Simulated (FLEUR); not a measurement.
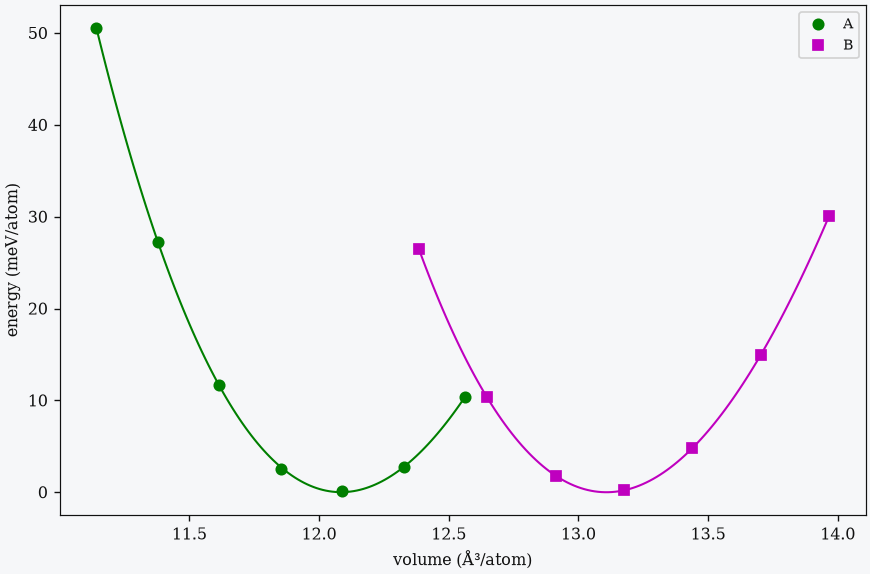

The figure compares two calculations of the energy against volume, each curve from its own zero. The first is for TbO₂, space group Fm-3m (No. 225).

The cell holds 3 atoms.

How it was computed, with FLEUR MaX-R8.1 (later development tree): all-electron LAPW DFT, collinear spins; energies at scaled volumes of the given cell, shape and fractions fixed, counted from the fit's minimum, third-order Birch-Murnaghan fit. Level: PBEsol, collinear spin.

- k mesh: 9×9×9
- occupations: Fermi–Dirac
- smearing width: 0.05 eV
- potentials: all electron
- program settings: basis FLAPW, kmax 4.77 1/bohr

In the second, Tb is replaced by Ce on all its sites, which gives CeO₂ in the same structure.

Question: Which of A and B is the second calculation, and what did the change do?

Answer: B. The equilibrium volume rises from 12.09 to 13.11 Å³/atom (+8.4 %) and the bulk modulus hardly changes (189 and 192 GPa).

For both, limits of the calculation: may lie on a higher state.

V0 and the bulk modulus come from third-order Birch–Murnaghan fits.
